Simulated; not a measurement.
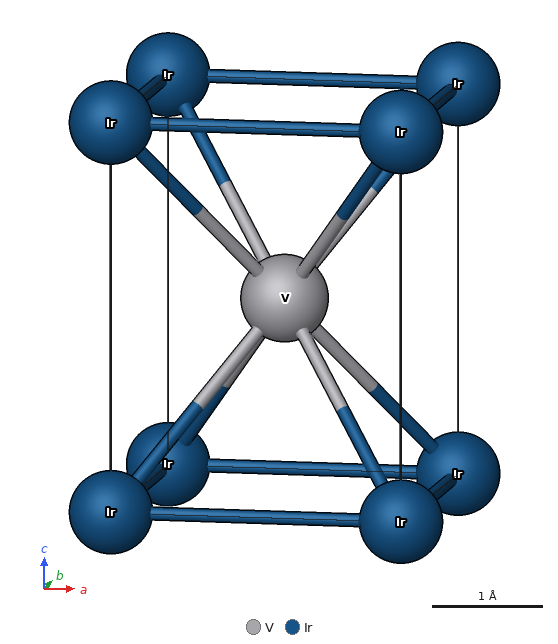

Structure drawing (ball-and-stick), viewed slightly off an axis. The conventional unit cell is outlined; an atom on or near a face, edge or corner is repeated at each equivalent position.

Sticks mark Ir–Ir up to 3.00 Å, Ir–V up to 2.93 Å, V–V up to 3.00 Å (cut-off distances).

Q: What is the chemical formula?

A: VIr. The cell holds 1 V, 1 Ir, counting shared atoms by their share.

Q: What kind of lattice is this?

A: Primitive tetragonal.

Q: Give the space group.

A: P4/mmm (No. 123), with V on 1d and Ir on 1a.

Q: Structure type?

A: CuAu (L1₀) type.

Q: Describe the bonded network.

A: The bonds build a three-dimensional framework.

The initial geometry was a structure as deposited in the Crystallography Open Database. It was relaxed with DFT PBEsol, scalar-relativistic, plane waves, PAW under a constraint or pressure on the cell, so some stress remains.

At this level of theory the cell isn't at rest (compressed, at 10 GPa), so its distances can differ from those at equilibrium, the more so the softer the solid.

The run behind this (2 atoms in its input) took 68 s (wall time) on one thread (processor not recorded). Command: `dft run input.yaml --threads 1 --pin off --max-ram 1331MiB --backend cpu --events-out ev --progress --plain --runs-dir out`. The program was a development build.
